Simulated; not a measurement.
Single-point calculation, with input and output: Cu₄HO₅

- system: Cu₄HO₅ (slab, 10 atoms in the cell)
- method: DFT, PBEsol, plane waves, PAW, no spin polarisation

The structure derives from an entry of the Crystallography Open Database.

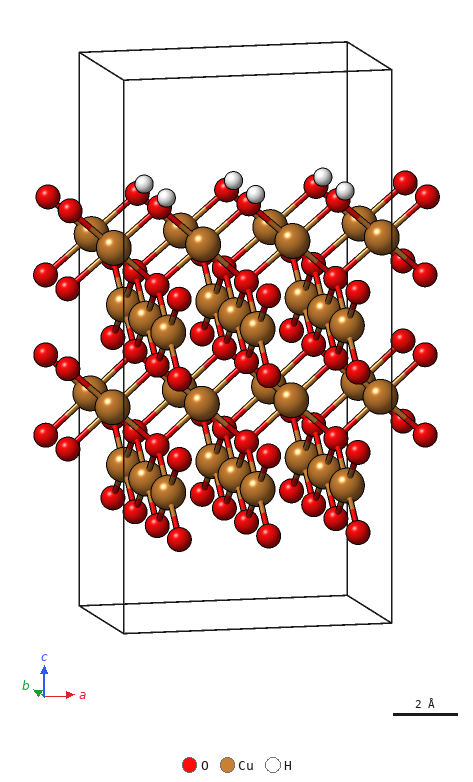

Figure 1. The structure as given in the input (ball-and-stick view of the 3 × 2 repeat of the cell, with the vacuum cut short, seen slightly off an axis; bonded neighbours outside the cell are drawn too). An atom can appear more than once, as a periodic image.

**Input file**
```yaml
crystal:
  lattice:
    - [2.8941129938, 0.0, 0.0]
    - [0.0116739599, 2.8940894491, 0.0]
    - [0.0, 0.0, 28.7910424567]
  atoms:
    - { symbol: O, position: [0.5000182939, 0.5000980343, 0.2952307133] }
    - { symbol: Cu, position: [0.5001163282, 0.0001163282, 0.3394460648] }
    - { symbol: O, position: [0.5002143625, 0.5001346221, 0.3836614165] }
    - { symbol: Cu, position: [0.0002326564, 0.5002326564, 0.4278767681] }
    - { symbol: O, position: [0.5002343166, 0.5017910948, 0.4723199722] }
    - { symbol: Cu, position: [0.4991856276, -0.0013140484, 0.5162132718] }
    - { symbol: O, position: [0.4981586817, 0.4998488936, 0.5606749197] }
    - { symbol: Cu, position: [-0.001613947, 0.4366857105, 0.6048266175] }
    - { symbol: O, position: [0.4984364463, 0.3921911399, 0.6485246374] }
    - { symbol: H, position: [0.499196374, 0.0853675106, 0.6634552168] }
basis:
  ecutwfc: "350 eV"
kpoints:
  mp_grid: { grid: [10, 10, 1] }
hamiltonian:
  xc: pbesol
scf:
  occupations: { method: gaussian, width: 0.1 }
output:
  forces: true
  eigenvalues: true
efield:
  axis: 3
  dipole_correction: true
  ramp_width: 0.04
```

Hardware: 4 threads of Intel Xeon @ 2.50GHz (Skylake/Cascade Lake), 192 GiB of memory available, shared host.

Command:
```bash
dft run input.yaml --threads 4 --pin off --max-ram 10240MiB --backend cpu --events-out ev --progress --plain --runs-dir out
```

**Log**
```
Warning: basis.ecutwfc = 350 eV is below the records' recommended 420 eV, and the density's cutoff is lower with it unless basis.ecutrho_ratio is high enough to keep the records' density cutoff: compare with a run at a higher cutoff
Engine: dft, x86_64-unknown-linux-gnu
Pseudopotentials: kind: paw
Pseudopotential: O, paw, valence charge 6, recommended cutoff 420 eV (normal), O.paw
Pseudopotential: Cu, paw, valence charge 19, recommended cutoff 420 eV (normal), Cu.paw
Pseudopotential: H, paw, valence charge 1, recommended cutoff 420 eV (normal), H.paw
Functional definition: PBEsol
  exchange = pbesol_x
  correlation = pbesol_c
Crystal: 10 atoms, lattice volume = 241.149 Å³
Basis set: ecut = 350 eV, 3591 PW (Γ), exchange–correlation on 36×36×360 points (8 copies of the dense FFT grid, shifted against one another)
Bands: 65, of which v1, the nominal top of the filled ones, is band 54 counted from 1 (53 counted from 0)
Symmetry: 1 space group operations
Space group: P1 (ITA 1), of the structure as read, at distance tolerance 6.2e-5 Å
k-points: 52 of 100 (time reversal used)
Non-local potential: O, projectors of the file, l = 0: 2, l = 1: 2, l = 2: 1
Non-local potential: Cu, projectors of the file, l = 0: 3, l = 1: 2, l = 2: 3, l = 3: 1
Non-local potential: H, projectors of the file, l = 0: 2, l = 1: 1
PAW form: soft (Blöchl's): semilocal exchange-correlation on the pseudo side does not see the compensation charge
PAW frozen core: O, regenerated for the run's functional, and the local potential with it (the file was generated under x = pbe(κ = 0.804, μ = 0.2195149727645171), c = pbe(β = 0.06672455060314922))
PAW frozen core: Cu, regenerated for the run's functional, and the local potential with it (the file was generated under x = pbe(κ = 0.804, μ = 0.2195149727645171), c = pbe(β = 0.06672455060314922))
PAW one-centre angular grid: O, 110 points (default); XC on 64 Gauss nodes
PAW one-centre angular grid: Cu, 590 points (default); XC on 64 Gauss nodes
PAW one-centre angular grid: H, 110 points (default); XC on 64 Gauss nodes
Initial density: superposition of atomic densities (neutral atoms: chi_scale 0, normalization atom), corrected by the library's trained network
Initial wavefunctions: pseudopotential atomic-orbital guess
Functional: x = pbesol(κ = 0.804, μ = 0.12345679012345678), c = pbesol(β = 0.046)
SCF iter   1: F=—  HF=-29166.885128 eV  |F-HF|=—  |Δ(HF+E_count)|=         —  Δρ=1.67e-2  dr2=1.96e0  ethr=1.77e-3  p=0.186 e·Å  D=1.39e-1 V/Å  ΔV_dip=-4.02 eV  dr2_dipole=7.87e-1  V_vac-E_F(+/−)=4.46/8.47 eV  ⟨swp⟩=7.6  Hψ=14665  notcnv=0  defer=133
efield: sawtooth ramp at fractional position 0.9593 (placed from the atoms, in the widest stretch of the axis that holds none; the zero of the levels goes with the place), width 0.0400; the density the first Hamiltonian is built on has a dipole p = 0.186 e·Å; the dipole correction subtracts the counter field D = 1.39e-1 V/Å, which shifts the + side's vacuum level by -4.02 eV against the − side's; the planar-averaged density in the ramp window peaks in size at 1.7e-5 e/Å³
preconditioner: auto → LDOS  [metal: Δε(μ)=0.034 eV  Ē_g=10.822 eV  σ=0.100 eV  W_gap=0.19  n_scr=56 (ndim 8)  ℏωp=20.7 eV  f_vac=0.574  D(μ)=5.52/eV (n_scr^D=18)  β→1.0]
SCF iter   2: F=—  HF=-29166.961419 eV  |F-HF|=—  |Δ(HF+E_count)|=   7.63e-2  Δρ=2.40e-2  dr2=8.05e-1  ethr=1.77e-3  p=0.168 e·Å  D=1.26e-1 V/Å  ΔV_dip=-3.62 eV  dr2_dipole=1.13e-2  V_vac-E_F(+/−)=4.90/8.53 eV  ⟨swp⟩=2.1  Hψ=5990  notcnv=0  defer=185
SCF iter   3: F=—  HF=-29166.781413 eV  |F-HF|=—  |Δ(HF+E_count)|=   1.80e-1  Δρ=8.67e-3  dr2=1.20e-1  ethr=7.53e-4  p=0.171 e·Å  D=1.28e-1 V/Å  ΔV_dip=-3.69 eV  dr2_dipole=4.77e-3  V_vac-E_F(+/−)=4.78/8.47 eV  ⟨swp⟩=2.0  Hψ=4825  notcnv=0  defer=185
SCF iter   4: F=—  HF=-29166.773040 eV  |F-HF|=—  |Δ(HF+E_count)|=   8.37e-3  Δρ=3.89e-3  dr2=4.02e-2  ethr=1.12e-4  p=0.171 e·Å  D=1.28e-1 V/Å  ΔV_dip=-3.70 eV  dr2_dipole=4.30e-3  V_vac-E_F(+/−)=4.75/8.45 eV  ⟨swp⟩=2.3  Hψ=5222  notcnv=0  defer=189
SCF iter   5: F=—  HF=-29166.772547 eV  |F-HF|=—  |Δ(HF+E_count)|=   4.93e-4  Δρ=1.42e-3  dr2=3.85e-3  ethr=3.75e-5  p=0.171 e·Å  D=1.29e-1 V/Å  ΔV_dip=-3.70 eV  dr2_dipole=4.57e-5  V_vac-E_F(+/−)=4.72/8.43 eV  ⟨swp⟩=1.8  Hψ=3913  notcnv=0  defer=203
SCF iter   6: F=—  HF=-29166.772396 eV  |F-HF|=—  |Δ(HF+E_count)|=   1.51e-4  Δρ=3.96e-4  dr2=1.64e-3  ethr=3.60e-6  p=0.172 e·Å  D=1.29e-1 V/Å  ΔV_dip=-3.71 eV  dr2_dipole=7.80e-4  V_vac-E_F(+/−)=4.71/8.42 eV  ⟨swp⟩=2.0  Hψ=4784  notcnv=0  defer=203
SCF iter   7: F=—  HF=-29166.772476 eV  |F-HF|=—  |Δ(HF+E_count)|=   8.06e-5  Δρ=2.12e-4  dr2=1.13e-4  ethr=1.53e-6  p=0.172 e·Å  D=1.29e-1 V/Å  ΔV_dip=-3.71 eV  dr2_dipole=1.39e-6  V_vac-E_F(+/−)=4.71/8.42 eV  ⟨swp⟩=1.4  Hψ=3249  notcnv=0  defer=203
SCF iter   8: F=—  HF=-29166.772468 eV  |F-HF|=—  |Δ(HF+E_count)|=   8.90e-6  Δρ=1.12e-4  dr2=3.05e-5  ethr=1.05e-7  p=0.172 e·Å  D=1.29e-1 V/Å  ΔV_dip=-3.72 eV  dr2_dipole=2.34e-6  V_vac-E_F(+/−)=4.71/8.42 eV  ⟨swp⟩=1.8  Hψ=4360  notcnv=0  defer=203
SCF iter   9: F=—  HF=-29166.772874 eV  |F-HF|=—  |Δ(HF+E_count)|=   4.07e-4  Δρ=3.81e-5  dr2=4.15e-6  ethr=2.85e-8  p=0.172 e·Å  D=1.29e-1 V/Å  ΔV_dip=-3.72 eV  dr2_dipole=9.19e-8  V_vac-E_F(+/−)=4.70/8.42 eV  ⟨swp⟩=2.1  Hψ=4882  notcnv=0  defer=203
SCF iter  10: F=—  HF=-29166.772883 eV  |F-HF|=—  |Δ(HF+E_count)|=   8.49e-6  Δρ=2.54e-5  dr2=2.17e-6  ethr=3.88e-9  p=0.172 e·Å  D=1.29e-1 V/Å  ΔV_dip=-3.72 eV  dr2_dipole=1.07e-7  V_vac-E_F(+/−)=4.70/8.42 eV  ⟨swp⟩=2.3  Hψ=4790  notcnv=0  defer=203
SCF iter  11: F=—  HF=-29166.772885 eV  |F-HF|=—  |Δ(HF+E_count)|=   1.72e-6  Δρ=1.36e-5  dr2=6.10e-7  ethr=2.03e-9  p=0.172 e·Å  D=1.29e-1 V/Å  ΔV_dip=-3.72 eV  dr2_dipole=6.90e-8  V_vac-E_F(+/−)=4.70/8.42 eV  ⟨swp⟩=1.2  Hψ=3208  notcnv=0  defer=203
iter 12 met the thresholds in force, and the SCF goes on: an eigenvalue changes by 11.78 meV, over its tolerance of 10.00 meV (output.eigenvalues, Limitations)
SCF iter  12: F=-29166.772885 eV  HF=-29166.772885 eV  |F-HF|=1.15e-7  |Δ(HF+E_count)|=   1.41e-7  Δρ=3.40e-6  dr2=3.87e-8  ethr=9.35e-11  p=0.172 e·Å  D=1.29e-1 V/Å  ΔV_dip=-3.72 eV  dr2_dipole=4.50e-9  V_vac-E_F(+/−)=4.70/8.42 eV  ⟨swp⟩=15.0  Hψ=16128  notcnv=0
SCF iter  13: F=-29166.772885 eV  HF=-29166.772885 eV  |F-HF|=1.59e-8  |Δ(HF+E_count)|=   9.71e-8  Δρ=1.69e-6  dr2=7.70e-9  ethr=3.61e-11  p=0.172 e·Å  D=1.29e-1 V/Å  ΔV_dip=-3.72 eV  dr2_dipole=1.95e-10  V_vac-E_F(+/−)=4.70/8.42 eV  ⟨swp⟩=5.6  Hψ=12355  notcnv=0
SCF 1 converged in 13 iterations: F = -29166.772885 eV  dr2 = 7.70e-9
  greatest PAW one-centre occupation: 1.000 electrons in one spin orbital (limit 2), on the Cu atom at site 3 (counted from 0), in its partial waves of l = 0
```

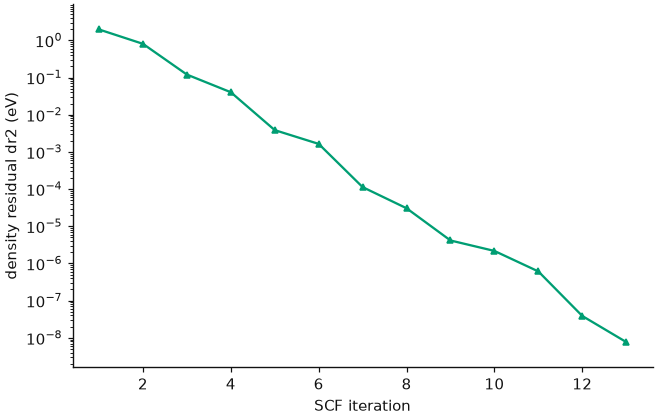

Figure 2. Convergence of the self-consistent field: density residual dr2 against the SCF iteration. The residual falls at every step.

```
SCF converged after 13 iterations
an eigenvalue changed by more than its tolerance at an iteration that met the thresholds in force, so the SCF went on 1 time: the last check found none over its tolerance
Free energy (F): -29166.772885 eV
Harris-Foulkes:  -29166.772885 eV  (|F-HF|=1.59e-8)
Internal energy: -29166.742789 eV  (E = F + TS)
E sigma→0 (E₀):  -29166.757837 eV
Entropy (-TS):   -0.030096 eV (-3.010 meV/atom)
Fermi energy:    0.253578 eV
Dipole field:    D = 0.129200 V/Å  (p = 0.172181 e·Å, saw-weighted, corrected)
Work function:   Φ+ = 4.7028 eV   Φ− = 8.4226 eV
Levels:          The Fermi level and band energies are counted from a zero that moves with the ramp; work functions are not
--- Per-component energies (eV) ---
  E_band       = -2978.023000
  E_kinetic    = 2068.738172
  E_local      = -251714.439850  (includes V_loc(G=0)·N_el)
  E_nonlocal   = 1808.141346
  E_hartree    = 123874.416439
  E_xc         = -721.567363
  E_vxc        = -930.330587  (∫ρ·V_xc dr)
  E_paw        = -7257.770312  (= ΣΔE_a)
  E_vpaw       = -1961.191630  (= ΣTr[D̂ρ^β])
  E_aug_tail   = 0.014126  (compensation charges beyond the density's cutoff)
  E_efield     = 0.011123  (sawtooth field / dipole correction)
  E_vefield    = 2.197888  (∫n·V_field dr)
  E_ewald      = 102774.712281
  E_core_change = 1.001248  (= ΣΔE_core)
  E_smearing   = -0.030096  (= −TS)
  E_closure    = -0.000000  (closes the sum)
  Σ components = -29166.772885   (vs F -29166.772885, Δ=0.00e0)
--- Forces (eV/Å), atoms counted from 1 ---
  atom   1  O      0.00017095    -0.00047892     2.32852627
  atom   2  Cu     0.00033261     0.00161254    -1.97418872
  atom   3  O      0.00036292    -0.00777020    -0.29269681
  atom   4  Cu    -0.00093769     0.01007475    -0.03713550
  atom   5  O     -0.00057798    -0.00407658    -0.00276490
  atom   6  Cu     0.00047124     0.00733584    -0.00620120
  atom   7  O      0.00058975     0.00171663     0.01112096
  atom   8  Cu    -0.00149044    -0.02895633     0.00900212
  atom   9  O      0.00083758     0.02545708    -0.05622071
  atom  10  H      0.00024124    -0.00491450     0.02052836
  max |Σ_I F_I| component: 3.01e-5 eV/Å
--- Band table (eV; the first three rows and the last of 52) ---
  k-point 0: bands = ["-112.5736", "-112.3445", "-112.2708", "-112.2601", "-70.3075", "-70.2667", "-69.9942", "-69.9557", "-69.9332", "-69.9057", "-69.8899", "-69.8524", "-69.6421", "-69.6224", "-69.5868", "-69.5509", "-20.1631", "-19.6923", "-19.2228", "-18.7104", "-16.7489", "-8.0907", "-7.1802", "-5.8319", "-5.5234", "-5.4523", "-5.3837", "-5.3070", "-4.5039", "-3.7573", "-3.7360", "-3.7110", "-3.4284", "-3.3578", "-3.3222", "-3.2004", "-3.1637", "-2.7440", "-2.5853", "-2.3903", "-2.2924", "-2.2637", "-2.2408", "-2.1624", "-2.1544", "-2.1485", "-1.9153", "-1.7327", "-1.7220", "-1.3814", "-1.3519", "0.0521", "0.5603", "0.6058", "0.8500", "1.1318", "2.0769", "2.9772", "3.9227", "4.7855", "5.2774", "6.0242", "6.8248", "7.5331", "8.4008"]
  k-point 1: bands = ["-112.5736", "-112.3444", "-112.2708", "-112.2600", "-70.3088", "-70.2666", "-69.9956", "-69.9555", "-69.9331", "-69.9056", "-69.8898", "-69.8524", "-69.6420", "-69.6223", "-69.5879", "-69.5520", "-20.1140", "-19.6410", "-19.1762", "-18.6852", "-16.7200", "-8.0337", "-7.2075", "-5.8474", "-5.6038", "-5.4384", "-5.3739", "-5.3477", "-4.5423", "-4.3149", "-3.7610", "-3.7083", "-3.4081", "-3.3757", "-3.3397", "-3.1819", "-3.0807", "-2.8431", "-2.5114", "-2.4921", "-2.2844", "-2.2185", "-2.2121", "-2.1881", "-2.1246", "-2.0931", "-1.8910", "-1.7816", "-1.7232", "-1.4484", "-1.2340", "0.1076", "0.3311", "0.5764", "0.8343", "0.8778", "2.3845", "3.2648", "4.1637", "4.9730", "5.4988", "6.1829", "6.9918", "7.7139", "8.4812"]
  k-point 2: bands = ["-112.5734", "-112.3442", "-112.2706", "-112.2599", "-70.3123", "-70.2662", "-69.9992", "-69.9551", "-69.9329", "-69.9054", "-69.8897", "-69.8521", "-69.6418", "-69.6221", "-69.5908", "-69.5548", "-19.9815", "-19.5037", "-19.0519", "-18.6172", "-16.6410", "-7.9372", "-7.2652", "-6.0464", "-5.6608", "-5.5022", "-5.4121", "-5.3363", "-5.2811", "-4.5907", "-4.0936", "-3.6702", "-3.5795", "-3.3821", "-3.3232", "-3.1290", "-2.8333", "-2.6448", "-2.6021", "-2.4519", "-2.3454", "-2.2745", "-2.2508", "-2.1904", "-2.0497", "-1.9697", "-1.8606", "-1.7710", "-1.7212", "-1.5454", "-1.2539", "-0.1403", "0.2416", "0.4779", "0.6288", "0.7983", "3.1036", "3.8874", "4.7512", "5.3784", "5.9857", "6.3480", "7.3491", "8.3135", "8.8512"]
  k-point 51: bands = ["-112.5723", "-112.3430", "-112.2694", "-112.2587", "-70.3206", "-70.2643", "-70.0078", "-69.9531", "-69.9468", "-69.9194", "-69.8878", "-69.8499", "-69.6528", "-69.6327", "-69.5975", "-69.5612", "-19.2004", "-18.5800", "-18.4143", "-18.2390", "-16.1051", "-7.8946", "-6.6136", "-6.5876", "-6.0995", "-6.0029", "-5.7517", "-5.5398", "-5.3669", "-5.3224", "-5.1178", "-4.5796", "-3.9981", "-3.4753", "-3.1461", "-3.1291", "-2.9702", "-2.9150", "-2.6183", "-2.4195", "-2.3657", "-2.2583", "-2.2489", "-2.1839", "-2.1676", "-2.1369", "-1.8829", "-1.1982", "-1.1518", "-1.0959", "-1.0634", "-0.9914", "-0.6337", "-0.3443", "0.5561", "1.2272", "2.4631", "3.5409", "5.0006", "6.5356", "9.7382", "9.7767", "10.4534", "10.5287", "11.1665"]
```

**Summary**

| quantity | value |
| --- | --- |
| outcome | converged |
| electrons treated | 107 |
| free energy | −29166.7729 eV |
| Fermi energy | 0.254 eV |
| gap on the k-point mesh | none (metallic) |
| largest force (length of the vector) | 2.329 eV/Å |
| wall time | 30 s (CPU time 1.9 min) |
| peak memory | 0.83 GiB |

**Notes**

Settings chosen away from the usual ones: basis.ecutwfc set to 350 eV (from 420). These settings are looser than, or depart from, a standard set-up, so the numbers are not reference values for this system. Warnings of the run: the cutoff is below the recommended one. The run has no spin polarisation, so a magnetic state may lie lower.
